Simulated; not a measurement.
Consider this structure.

```cif
data_structure
_symmetry_space_group_name_H-M 'I m -3 m'
_symmetry_Int_Tables_number 229
_cell_length_a 3.9457
_cell_length_b 3.9457
_cell_length_c 3.9457
_cell_angle_alpha 90.000
_cell_angle_beta 90.000
_cell_angle_gamma 90.000
_cell_volume 61.43
loop_
_atom_site_label
_atom_site_type_symbol
_atom_site_symmetry_multiplicity
_atom_site_Wyckoff_symbol
_atom_site_fract_x
_atom_site_fract_y
_atom_site_fract_z
_atom_site_occupancy
Tl1 Tl 2 a 0.00000 0.00000 0.00000 1
```

Before looking at a picture, describe the arrangement of atoms.

Answer. The element is thallium. The symmetry is that of Im-3m (No. 229), on a body-centred cubic lattice. The structure is of the kind named body-centred cubic (W type). The cell holds two atoms. Tl is coordinated by eight Tl in a cubic arrangement at 3.42 Å. The bonds build a three-dimensional framework.

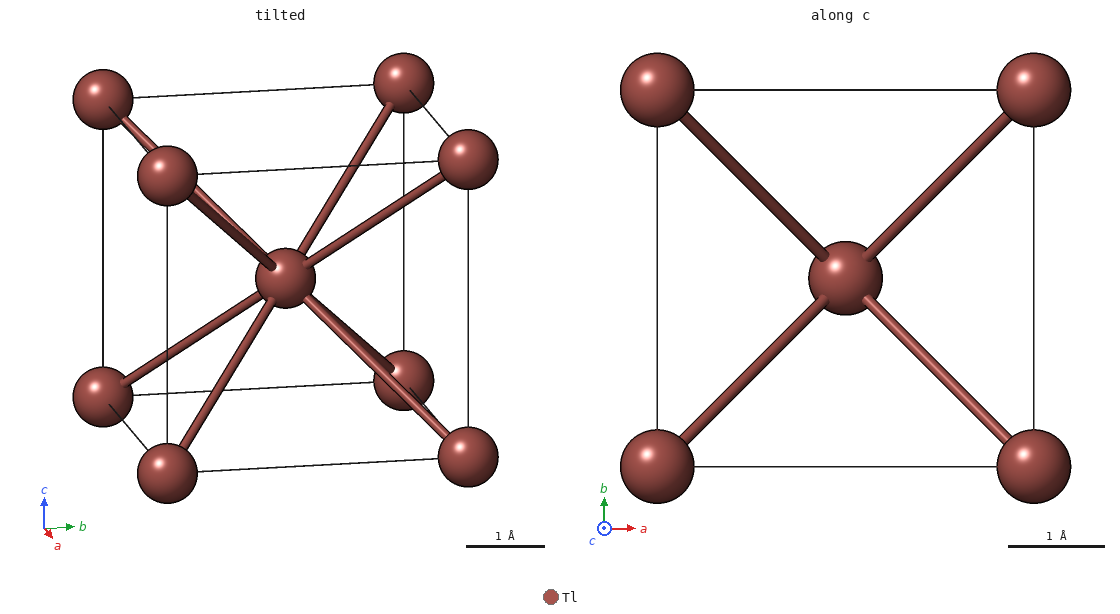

Crystal structure, ball-and-stick style, seen slightly off an axis and along the c axis. The lines enclose the conventional unit cell; boundary atoms appear with their images.

It goes back to a structure as deposited in the Crystallography Open Database. The cell was then strained or its atoms displaced on purpose. The program was used for an electronic-structure calculation on it.

The run behind this took 9.4 s (wall time) on one thread (processor not recorded). The program was a development build.
